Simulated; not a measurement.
# Ag2S: a trial structure relaxed, part 2 of 4

Where does Ag2S go from the start given, structure reported for this formula (P2_12_12_1, No. 19)?

DFT PBE, scalar-relativistic, plane waves, PAW. Earlier steps stand in the parts before.

## (3) Coarse relaxation

Changes to input.yaml since step 2:

```diff
@@ -31 +31,6 @@
   eigenvalues: true
+relax:
+  adjacent_minimum: "off"
+  f_tol: 0.04
+  max_steps: 70
+  cell: { stress_tol: 0.4 }
```

Command:

```sh
$ dft run input.yaml --threads 4 --pin off --max-ram 10240MiB --backend cpu --events-out ev --progress --plain --runs-dir out
```

The log of the run:

```text
Warning: RAYON_NUM_THREADS=4 ignored (pool sized by the plan → 4); use --threads N
Engine: dft, x86_64-unknown-linux-gnu
Pseudopotentials: kind: paw
Pseudopotential: Ag, paw, valence charge 19, recommended cutoff 420 eV (normal), Ag.paw
Pseudopotential: S, paw, valence charge 6, recommended cutoff 420 eV (normal), S.paw
Functional definition: PBE
  parameter kappa = 0.804
  parameter beta = 0.06672455060314922
  exchange = pbe_x(kappa = kappa, mu = beta*pi^2/3)
  correlation = pbe_c(beta = beta)
Crystal: 12 atoms, lattice volume = 203.477 Å³
Basis set: ecut = 420 eV, 3955 PW (Γ), exchange–correlation on 60×90×100 points (8 copies of the dense FFT grid, shifted against one another)
Bands: 106, of which v1, the nominal top of the filled ones, is band 88 counted from 1 (87 counted from 0)
Symmetry: 4 space group operations
Space group: P212121 (ITA 19), of the structure as read, at distance tolerance 5.9e-5 Å
k-points: 27 of 64 (time reversal used)
Non-local potential: Ag, projectors of the file, l = 0: 3, l = 1: 2, l = 2: 2, l = 3: 1
Non-local potential: S, projectors of the file, l = 0: 2, l = 1: 2, l = 2: 2
PAW form: soft (Blöchl's): semilocal exchange-correlation on the pseudo side does not see the compensation charge
PAW one-centre angular grid: Ag, 590 points (default); XC on 64 Gauss nodes
PAW one-centre angular grid: S, 110 points (default); XC on 64 Gauss nodes
Initial density: superposition of atomic densities (neutral atoms: chi_scale 0, normalization atom), corrected by the library's trained network
Initial wavefunctions: pseudopotential atomic-orbital guess
Functional: x = pbe(κ = 0.804, μ = 0.2195149727645171), c = pbe(β = 0.06672455060314922)
SCF iter   1: F=—  HF=-64330.495134 eV  |F-HF|=—  |Δ(HF+E_count)|=         —  Δρ=2.30e-3  dr2=1.10e-2  ethr=1.77e-3  ⟨swp⟩=5.7  Hψ=10096  notcnv=0  defer=74
preconditioner: auto → Resta (q_TF=auto, 2.663 Å⁻¹)  ε∞=8.9  [insulator: Δε(μ)=0.136 eV  Ē_g=9.825 eV  σ=0.100 eV  W_gap=0.66  n_scr=68 (ndim 8)  ℏωp=27.5 eV  f_vac=0.000  D(μ)=0.32/eV (n_scr^D=0)  ε∞_Penn≈8.9]
SCF iter   2: F=—  HF=-64330.494825 eV  |F-HF|=—  |Δ(HF+E_count)|=   3.10e-4  Δρ=1.20e-3  dr2=2.23e-3  ethr=6.25e-6  ⟨swp⟩=2.9  Hψ=4833  notcnv=0  defer=101
SCF iter   3: F=—  HF=-64330.495093 eV  |F-HF|=—  |Δ(HF+E_count)|=   2.69e-4  Δρ=4.02e-4  dr2=2.86e-4  ethr=1.26e-6  ⟨swp⟩=2.1  Hψ=3932  notcnv=0  defer=101
SCF iter   4: F=—  HF=-64330.495110 eV  |F-HF|=—  |Δ(HF+E_count)|=   1.65e-5  Δρ=1.05e-4  dr2=2.17e-5  ethr=1.62e-7  ⟨swp⟩=2.0  Hψ=3937  notcnv=0  defer=101
SCF iter   5: F=—  HF=-64330.495128 eV  |F-HF|=—  |Δ(HF+E_count)|=   1.83e-5  Δρ=2.25e-5  dr2=9.19e-7  ethr=1.23e-8  ⟨swp⟩=2.0  Hψ=4048  notcnv=0  defer=101
SCF iter   6: F=-64330.495128 eV  HF=-64330.495128 eV  |F-HF|=9.90e-10  |Δ(HF+E_count)|=   3.33e-7  Δρ=6.21e-6  dr2=8.93e-8  ethr=5.68e-11  ⟨swp⟩=9.3  Hψ=12568  notcnv=0
SCF 1 converged in 6 iterations: F = -64330.495128 eV  dr2 = 8.93e-8
relax step   1: F+E_penalty+E_count = -64330.49512850 eV  Δ(F+E_penalty+E_count) = +0.000e0 eV  max|allowed force component| = 1.698e0 eV/Å  Δτ_max = 0.0000 Å  P = +15.003 GPa  Ω = 203.477 Å³  (6 SCF iters, dr2 threshold 1.00e-7 eV, accepted)
Crystal: 12 atoms, lattice volume = 228.971 Å³
Basis set: ecut = 420 eV, 4513 PW (Γ), exchange–correlation on 60×90×100 points (8 copies of the dense FFT grid, shifted against one another)
Initial density: handed on by an earlier stage of this run
Initial wavefunctions: those handed on with the density
iter 1 solved again at ethr=1.35e-4 eV; its pass at ethr=3.10e-3 eV (dr2=2.38e-1 eV) is discarded
SCF iter   1: F=—  HF=-64332.284891 eV  |F-HF|=—  |Δ(HF+E_count)|=         —  Δρ=9.20e-3  dr2=2.49e-1  ethr=1.35e-4  ⟨swp⟩=2.0  Hψ=11904  notcnv=0
preconditioner: auto → Resta (q_TF=auto, 2.611 Å⁻¹)  ε∞=9.0  [insulator: Δε(μ)=0.147 eV  Ē_g=9.189 eV  σ=0.100 eV  W_gap=0.68  n_scr=68 (ndim 8)  ℏωp=26.0 eV  f_vac=0.001  D(μ)=0.35/eV (n_scr^D=0)  ε∞_Penn≈9.0]
SCF iter   2: F=—  HF=-64332.224560 eV  |F-HF|=—  |Δ(HF+E_count)|=   6.03e-2  Δρ=3.47e-3  dr2=2.34e-2  ethr=1.35e-4  ⟨swp⟩=2.0  Hψ=3961  notcnv=0
SCF iter   3: F=—  HF=-64332.220268 eV  |F-HF|=—  |Δ(HF+E_count)|=   4.29e-3  Δρ=1.56e-3  dr2=4.17e-3  ethr=1.33e-5  ⟨swp⟩=1.8  Hψ=3224  notcnv=0
SCF iter   4: F=—  HF=-64332.220240 eV  |F-HF|=—  |Δ(HF+E_count)|=   2.81e-5  Δρ=3.17e-4  dr2=2.15e-4  ethr=2.37e-6  ⟨swp⟩=2.4  Hψ=4545  notcnv=0
SCF iter   5: F=—  HF=-64332.220334 eV  |F-HF|=—  |Δ(HF+E_count)|=   9.36e-5  Δρ=7.40e-5  dr2=1.74e-5  ethr=1.22e-7  ⟨swp⟩=2.3  Hψ=4293  notcnv=0
SCF iter   6: F=—  HF=-64332.220337 eV  |F-HF|=—  |Δ(HF+E_count)|=   3.28e-6  Δρ=3.09e-5  dr2=2.49e-6  ethr=9.87e-9  ⟨swp⟩=2.0  Hψ=4254  notcnv=0
SCF iter   7: F=-64332.220337 eV  HF=-64332.220337 eV  |F-HF|=6.01e-7  |Δ(HF+E_count)|=   2.60e-7  Δρ=2.04e-5  dr2=8.57e-7  ethr=6.82e-10  ⟨swp⟩=5.3  Hψ=10932  notcnv=0
SCF 2 converged in 7 iterations: F = -64332.220337 eV  dr2 = 8.57e-7
relax step   2: F+E_penalty+E_count = -64332.22033660 eV  Δ(F+E_penalty+E_count) = -1.725e0 eV  max|allowed force component| = 7.370e-1 eV/Å  Δτ_max = 0.0996 Å  P = +0.913 GPa  Ω = 228.971 Å³  energy of the carried Pulay correction = -8.849e-3 eV  (7 SCF iters, dr2 threshold 1.20e-6 eV, accepted)
Crystal: 12 atoms, lattice volume = 227.044 Å³
Basis set: ecut = 420 eV, 4449 PW (Γ), exchange–correlation on 60×90×100 points (8 copies of the dense FFT grid, shifted against one another)
iter 1 solved again at ethr=2.13e-5 eV; its pass at ethr=3.10e-3 eV (dr2=3.75e-2 eV) is discarded
SCF iter   1: F=—  HF=-64332.624721 eV  |F-HF|=—  |Δ(HF+E_count)|=         —  Δρ=5.71e-3  dr2=3.78e-2  ethr=2.13e-5  ⟨swp⟩=2.0  Hψ=13269  notcnv=0
preconditioner: auto → Resta (q_TF=auto, 2.615 Å⁻¹)  ε∞=9.2  [insulator: Δε(μ)=0.128 eV  Ē_g=9.127 eV  σ=0.100 eV  W_gap=0.62  n_scr=68 (ndim 8)  ℏωp=26.1 eV  f_vac=0.000  D(μ)=0.37/eV (n_scr^D=0)  ε∞_Penn≈9.2]
SCF iter   2: F=—  HF=-64332.622248 eV  |F-HF|=—  |Δ(HF+E_count)|=   2.47e-3  Δρ=3.23e-3  dr2=1.29e-2  ethr=2.13e-5  ⟨swp⟩=1.0  Hψ=2862  notcnv=0
SCF iter   3: F=—  HF=-64332.622247 eV  |F-HF|=—  |Δ(HF+E_count)|=   1.54e-6  Δρ=4.06e-4  dr2=3.90e-4  ethr=7.33e-6  ⟨swp⟩=2.0  Hψ=4374  notcnv=0
SCF iter   4: F=—  HF=-64332.622194 eV  |F-HF|=—  |Δ(HF+E_count)|=   5.25e-5  Δρ=2.09e-4  dr2=8.86e-5  ethr=2.22e-7  ⟨swp⟩=2.0  Hψ=4587  notcnv=0
SCF iter   5: F=—  HF=-64332.622185 eV  |F-HF|=—  |Δ(HF+E_count)|=   9.44e-6  Δρ=5.41e-5  dr2=7.22e-6  ethr=5.03e-8  ⟨swp⟩=2.0  Hψ=4698  notcnv=0
SCF iter   6: F=-64332.622186 eV  HF=-64332.622186 eV  |F-HF|=4.71e-8  |Δ(HF+E_count)|=   1.66e-6  Δρ=1.67e-5  dr2=7.33e-7  ethr=6.82e-10  ⟨swp⟩=5.6  Hψ=11263  notcnv=0
SCF 3 converged in 6 iterations: F = -64332.622186 eV  dr2 = 7.33e-7
relax step   3: F+E_penalty+E_count = -64332.62218641 eV  Δ(F+E_penalty+E_count) = -4.018e-1 eV  max|allowed force component| = 4.099e-1 eV/Å  Δτ_max = 0.1586 Å  P = +0.055 GPa  Ω = 227.044 Å³  energy of the carried Pulay correction = -8.217e-3 eV  (6 SCF iters, dr2 threshold 1.20e-6 eV, accepted)
[... 12 lines left out ...]
relax step   4: F+E_penalty+E_count = -64332.80827072 eV  Δ(F+E_penalty+E_count) = -1.861e-1 eV  max|allowed force component| = 4.479e-2 eV/Å  Δτ_max = 0.2000 Å  P = -0.197 GPa  Ω = 224.333 Å³  energy of the carried Pulay correction = -7.317e-3 eV  (7 SCF iters, dr2 threshold 1.20e-6 eV, accepted)
[... 10 lines left out ...]
relax step   5: F+E_penalty+E_count = -64332.81499286 eV  Δ(F+E_penalty+E_count) = -6.722e-3 eV  max|allowed force component| = 1.456e-2 eV/Å  Δτ_max = 0.0248 Å  P = -0.023 GPa  Ω = 224.003 Å³  energy of the carried Pulay correction = -7.207e-3 eV  (5 SCF iters, dr2 threshold 5.03e-7 eV, accepted)
Basis set: ecut = 420 eV, 4369 PW (Γ), exchange–correlation on 60×96×100 points (8 copies of the dense FFT grid, shifted against one another)
Initial wavefunctions: pseudopotential atomic-orbital guess (no wavefunctions were taken with the density)
iter 1 solved again at ethr=3.65e-8 eV; its pass at ethr=3.10e-3 eV (dr2=6.43e-5 eV) is discarded
SCF iter   1: F=—  HF=-64332.819266 eV  |F-HF|=—  |Δ(HF+E_count)|=         —  Δρ=3.25e-4  dr2=1.96e-5  ethr=3.65e-8  ⟨swp⟩=3.0  Hψ=16529  notcnv=0
preconditioner: auto → Kerker (q_TF=auto, 2.621 Å⁻¹)  [metal: Δε(μ)=0.072 eV  Ē_g=9.192 eV  σ=0.100 eV  W_gap=0.37  n_scr=68 (ndim 8)  ℏωp=26.3 eV  f_vac=0.000  D(μ)=0.47/eV (n_scr^D=0)]
SCF iter   2: F=—  HF=-64332.820122 eV  |F-HF|=—  |Δ(HF+E_count)|=   8.56e-4  Δρ=1.63e-4  dr2=4.72e-6  ethr=1.12e-8  ⟨swp⟩=2.6  Hψ=5408  notcnv=0
SCF iter   3: F=—  HF=-64332.820211 eV  |F-HF|=—  |Δ(HF+E_count)|=   8.90e-5  Δρ=3.14e-5  dr2=2.74e-7  ethr=2.68e-9  ⟨swp⟩=3.0  Hψ=5389  notcnv=0
SCF iter   4: F=—  HF=-64332.820219 eV  |F-HF|=—  |Δ(HF+E_count)|=   8.06e-6  Δρ=3.18e-6  dr2=2.86e-8  ethr=1.56e-10  ⟨swp⟩=2.0  Hψ=4167  notcnv=0
SCF iter   5: F=-64332.820219 eV  HF=-64332.820219 eV  |F-HF|=2.18e-10  |Δ(HF+E_count)|=   4.18e-8  Δρ=9.15e-7  dr2=2.84e-9  ethr=4.36e-12  ⟨swp⟩=5.2  Hψ=10105  notcnv=0
SCF 6 converged in 5 iterations: F = -64332.820219 eV  dr2 = 2.84e-9
relax step   6: F+E_penalty+E_count = -64332.82021885 eV  Δ(F+E_penalty+E_count) = -5.226e-3 eV  max|allowed force component| = 1.452e-2 eV/Å  Δτ_max = 0.0000 Å  P = -0.038 GPa  Ω = 224.003 Å³  stress off target by 1.03e-1 GPa  SCF on the basis re-selected at this cell (its energy is not comparable with the rows above)  (5 SCF iters)
basis re-selected at this cell: Δ(F+E_penalty+E_count) = -5.226e-3 eV, ΔP = -0.015 GPa vs the last step (what re-selecting the basis moved, of the pressure what is left beyond the Pulay correction that the steps carried, after the strain that the cell walked since its last selection, with what the two solves' SCF thresholds leave and, on support functions, any second-order correction that the steps lacked; it is no measure of the basis error at this ecutwfc). The dense FFT grid was sized anew with the basis: this SCF ran on 30×48×50 points, the steps before it on 30×45×50, so part of this shift can come from that change (see relax.cell in the input reference). This SCF's stress stands 1.03e-1 GPa from its target on what of the cell is left free (relax.cell.stress_tol is 4.00e-1 GPa) and its largest allowed force component is 1.45e-2 eV/Å (relax.f_tol is 4.00e-2 eV/Å): within both
SCF converged after 5 iterations
Free energy (F): -64332.820219 eV
Harris-Foulkes:  -64332.820219 eV  (|F-HF|=2.18e-10)
Internal energy: -64332.817858 eV  (E = F + TS)
E sigma→0 (E₀):  -64332.819038 eV
Entropy (-TS):   -0.002361 eV (-0.197 meV/atom)
Fermi energy:    12.331219 eV
--- Per-component energies (eV) ---
  E_band       = -2388.764234
  E_kinetic    = 4641.056038
  E_local      = -22176.464288  (includes V_loc(G=0)·N_el)
  E_nonlocal   = 767.571661
  E_hartree    = 9962.111020
  E_xc         = -1859.427858
  E_vxc        = -2218.331378  (∫ρ·V_xc dr)
  E_paw        = -33627.335601  (= ΣΔE_a)
  E_vpaw       = -3326.817758  (= ΣTr[D̂ρ^β])
  E_aug_tail   = 0.002524  (compensation charges beyond the density's cutoff)
  E_ewald      = -22040.331355
  E_smearing   = -0.002361  (= −TS)
  E_closure    = 0.000000  (closes the sum)
  Σ components = -64332.820219   (vs F -64332.820219, Δ=0.00e0)
--- Forces (eV/Å), atoms counted from 1 ---
  atom   1  Ag    -0.00451325     0.00268360    -0.01451854
  atom   2  Ag     0.00451325    -0.00268360    -0.01451854
  atom   3  Ag     0.00451325     0.00268360     0.01451854
  atom   4  Ag    -0.00451325    -0.00268360     0.01451854
  atom   5  Ag    -0.00112896     0.00204985     0.00704559
  atom   6  Ag     0.00112896    -0.00204985     0.00704559
  atom   7  Ag     0.00112896     0.00204985    -0.00704559
  atom   8  Ag    -0.00112896    -0.00204985    -0.00704559
  atom   9  S     -0.00958175     0.00093390     0.00640611
  atom  10  S      0.00958175    -0.00093390     0.00640611
  atom  11  S      0.00958175     0.00093390    -0.00640611
  atom  12  S     -0.00958175    -0.00093390    -0.00640611
  max |Σ_I F_I| component: 3.47e-18 eV/Å
--- Stress (GPa, compression-positive) ---
       -0.103249       0.000000       0.000000
        0.000000      -0.072592       0.000000
        0.000000       0.000000       0.063171
  P = ⅓ Tr σ = -0.0376 GPa (-0.376 kbar)
--- Band table (eV; the first three rows and the last of 27) ---
  k-point 0: bands = ["-78.9239", "-78.9217", "-78.9192", "-78.9188", "-78.9186", "-78.9167", "-78.9154", "-78.9149", "-42.4678", "-42.4637", "-42.4603", "-42.4559", "-42.4387", "-42.4320", "-42.4319", "-42.4314", "-42.4263", "-42.4244", "-42.4241", "-42.4229", "-42.4143", "-42.4137", "-42.4071", "-42.4055", "-42.4013", "-42.3988", "-42.3968", "-42.3964", "-42.3927", "-42.3911", "-42.3908", "-42.3882", "-0.8031", "-0.2285", "-0.1957", "-0.0269", "6.4393", "6.6386", "6.6513", "6.8032", "6.9193", "7.1941", "7.1984", "7.4527", "7.4909", "7.5163", "7.5715", "7.7095", "7.7350", "7.7821", "7.9261", "7.9845", "8.0082", "8.1185", "8.1642", "8.4006", "8.4090", "8.4545", "8.4843", "8.5053", "8.5790", "8.5931", "8.6952", "8.7701", "8.8372", "8.8558", "8.9366", "8.9674", "9.0404", "9.1089", "9.2255", "9.3489", "9.3614", "9.4040", "9.4461", "9.4592", "9.5802", "9.8245", "9.9236", "10.1907", "10.3892", "10.8650", "11.0466", "11.3234", "11.3649", "11.5594", "11.8143", "12.2754", "12.3469", "13.4684", "14.3738", "14.9818", "15.2202", "16.6528", "16.7098", "16.8392", "16.9782", "18.0576", "18.1065", "18.6889", "18.9276", "19.2973", "19.7867", "19.9618", "20.1283", "20.2867"]
  k-point 1: bands = ["-78.9236", "-78.9220", "-78.9197", "-78.9189", "-78.9179", "-78.9167", "-78.9153", "-78.9149", "-42.4678", "-42.4655", "-42.4584", "-42.4561", "-42.4410", "-42.4373", "-42.4316", "-42.4305", "-42.4269", "-42.4249", "-42.4200", "-42.4174", "-42.4150", "-42.4112", "-42.4055", "-42.4055", "-42.4013", "-42.3988", "-42.3978", "-42.3968", "-42.3938", "-42.3935", "-42.3901", "-42.3895", "-0.7292", "-0.3118", "-0.1936", "-0.0403", "6.4869", "6.7042", "6.7095", "6.8451", "6.9612", "7.0265", "7.3869", "7.4141", "7.4874", "7.5538", "7.5734", "7.6919", "7.7627", "7.7921", "7.9306", "7.9977", "8.0100", "8.0736", "8.2099", "8.2393", "8.3844", "8.4038", "8.4651", "8.5345", "8.5977", "8.6175", "8.6487", "8.7112", "8.7729", "8.9250", "8.9436", "9.0087", "9.0128", "9.1355", "9.1867", "9.3112", "9.3250", "9.4151", "9.4285", "9.4999", "9.6187", "9.6872", "9.9706", "10.1500", "10.1982", "10.8503", "11.0619", "11.2095", "11.5190", "11.5909", "11.8051", "12.1687", "12.6068", "13.9362", "13.9838", "14.9067", "15.5205", "16.5431", "16.6529", "16.8709", "17.5848", "17.8905", "18.2806", "18.3078", "19.0501", "19.2708", "19.2782", "19.6666", "20.4043", "20.4943"]
  k-point 2: bands = ["-78.9228", "-78.9228", "-78.9195", "-78.9195", "-78.9172", "-78.9172", "-78.9151", "-78.9151", "-42.4671", "-42.4671", "-42.4568", "-42.4568", "-42.4414", "-42.4414", "-42.4308", "-42.4308", "-42.4260", "-42.4260", "-42.4176", "-42.4176", "-42.4093", "-42.4093", "-42.4039", "-42.4039", "-42.4004", "-42.4004", "-42.3993", "-42.3993", "-42.3953", "-42.3953", "-42.3903", "-42.3903", "-0.5367", "-0.5367", "-0.1109", "-0.1109", "6.5735", "6.5735", "6.9730", "6.9730", "7.0852", "7.0852", "7.1498", "7.1498", "7.5534", "7.5534", "7.7019", "7.7019", "7.7950", "7.7950", "7.9500", "7.9500", "8.0164", "8.0164", "8.2870", "8.2870", "8.3872", "8.3872", "8.4274", "8.4274", "8.5848", "8.5848", "8.6970", "8.6970", "8.8309", "8.8309", "8.9227", "8.9227", "9.0287", "9.0287", "9.2794", "9.2794", "9.4260", "9.4260", "9.4610", "9.4610", "9.6494", "9.6494", "9.8312", "9.8312", "10.5621", "10.5621", "11.0615", "11.0615", "11.7200", "11.7200", "11.9103", "11.9103", "13.3047", "13.3047", "14.4952", "14.4952", "16.1599", "16.1599", "17.0359", "17.0359", "17.6896", "17.6896", "18.2911", "18.2911", "18.7202", "18.7202", "19.7911", "19.7911", "19.9998", "19.9998"]
  k-point 26: bands = ["-78.9210", "-78.9210", "-78.9210", "-78.9210", "-78.9163", "-78.9163", "-78.9163", "-78.9163", "-42.4630", "-42.4630", "-42.4630", "-42.4630", "-42.4373", "-42.4373", "-42.4373", "-42.4373", "-42.4216", "-42.4216", "-42.4216", "-42.4216", "-42.4108", "-42.4108", "-42.4108", "-42.4108", "-42.3961", "-42.3961", "-42.3961", "-42.3961", "-42.3905", "-42.3905", "-42.3905", "-42.3905", "-0.2105", "-0.2105", "-0.2105", "-0.2105", "6.6246", "6.6246", "6.6246", "6.6246", "7.2368", "7.2368", "7.2368", "7.2368", "7.5885", "7.5885", "7.5885", "7.5885", "7.9846", "7.9846", "7.9846", "7.9846", "8.1845", "8.1845", "8.1845", "8.1845", "8.4473", "8.4473", "8.4473", "8.4473", "8.6181", "8.6181", "8.6181", "8.6181", "8.8494", "8.8494", "8.8494", "8.8494", "9.0389", "9.0389", "9.0389", "9.0389", "9.2813", "9.2813", "9.2813", "9.2813", "9.5614", "9.5614", "9.5614", "9.5614", "10.8684", "10.8684", "10.8684", "10.8684", "11.4545", "11.4545", "11.4545", "11.4545", "14.3870", "14.3870", "14.3870", "14.3870", "15.7800", "15.7800", "15.7800", "15.7800", "17.7376", "17.7376", "17.7376", "17.7376", "19.9414", "19.9414", "19.9414", "19.9414", "20.9625", "20.9625"]
--- Relaxed structure (5 steps of the walk, 5 accepted, 1 SCFs on fresh bases) ---
  F+E_penalty+E_count = -64332.82021885 eV   max|allowed force component| = 1.452e-2 eV/Å   (the final SCF, on the basis selected at the relaxed cell)
  cell:  # Å, volume = 224.0029 Å³
    - [4.441333036997516, 0.0, 0.0]
    - [0.0, 6.934476287441391, 0.0]
    - [0.0, 0.0, 7.273217351686729]
  atoms:
    - { symbol: Ag, position: [0.5068494499889957, 0.7268856581993505, 0.36187509049487326] }
    - { symbol: Ag, position: [0.9931505500110044, 0.27311434180064964, 0.8618750904948732] }
    - { symbol: Ag, position: [0.49315055001100455, 0.2268856581993504, 0.1381249095051267] }
    - { symbol: Ag, position: [0.006849449988995575, 0.7731143418006496, 0.6381249095051269] }
    - { symbol: Ag, position: [0.3428840186366166, 0.613738050325077, 0.9539819733231274] }
    - { symbol: Ag, position: [0.1571159813633836, 0.38626194967492317, 0.4539819733231275] }
    - { symbol: Ag, position: [0.6571159813633836, 0.11373805032507697, 0.5460180266768725] }
    - { symbol: Ag, position: [0.8428840186366164, 0.886261949674923, 0.04601802667687254] }
    - { symbol: S, position: [0.6233083847707059, 0.4956226843690263, 0.6564725256825612] }
    - { symbol: S, position: [0.8766916152292942, 0.5043773156309738, 0.15647252568256123] }
    - { symbol: S, position: [0.376691615229294, -0.004377315630973803, 0.8435274743174388] }
    - { symbol: S, position: [0.12330838477070594, 1.0043773156309737, 0.34352747431743874] }
```

Wall time 2 min (4 threads of Intel Xeon Platinum 8259CL at 2.50GHz (Skylake/Cascade Lake), shared host); peak memory 1.1 GiB.

Step by step:

```csv
step,energy from step 1 (eV/cell),largest force component (eV/Å),pressure (GPa),volume (Å³)
1,0.0000,1.6981,15.00,203.48
2,-1.7252,0.7370,0.91,228.97
3,-2.1271,0.4099,0.06,227.04
4,-2.3131,0.0448,-0.20,224.33
5,-2.3199,0.0146,-0.02,224.00
6,-2.3251,0.0145,-0.04,224.00
```

Step 1 is the start. Step 6 repeats the geometry before it on a plane-wave basis chosen anew for that cell, so its energy need not be comparable with the rows above.

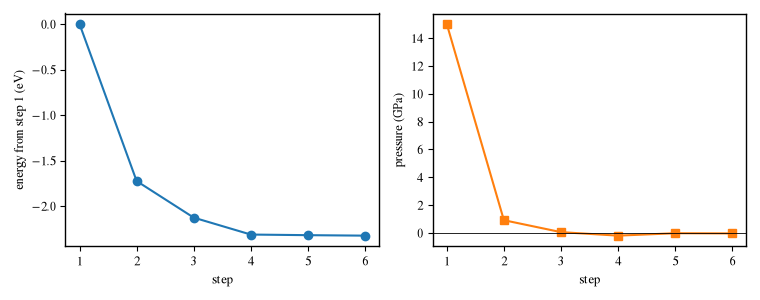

Energy and pressure along the relaxation.

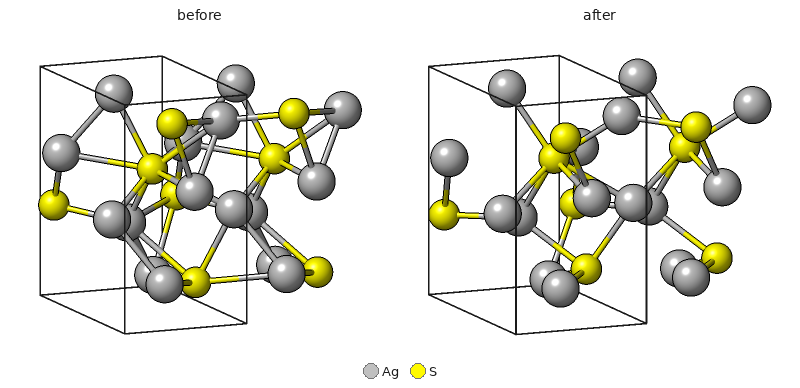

The structure before (left) and after (right) the relaxation, drawn at the same scale.

|  | before | after | change |
| --- | --- | --- | --- |
| a (Å) | 4.148 | 4.441 | +7.1 % |
| b (Å) | 6.725 | 6.934 | +3.1 % |
| c (Å) | 7.295 | 7.273 | -0.3 % |
| volume (Å³/atom) | 16.96 | 18.67 | +10.1 % |
| shortest distance (Å) | 2.334 | 2.573 | +10.3 % |
| space group (0.01 Å) | P2_12_12_1 | P2_12_12_1 | same |

Forces and stress were held to the start's 4 operations: a distortion of lower symmetry was not tested.

(Part 2 of 4 ends here.)
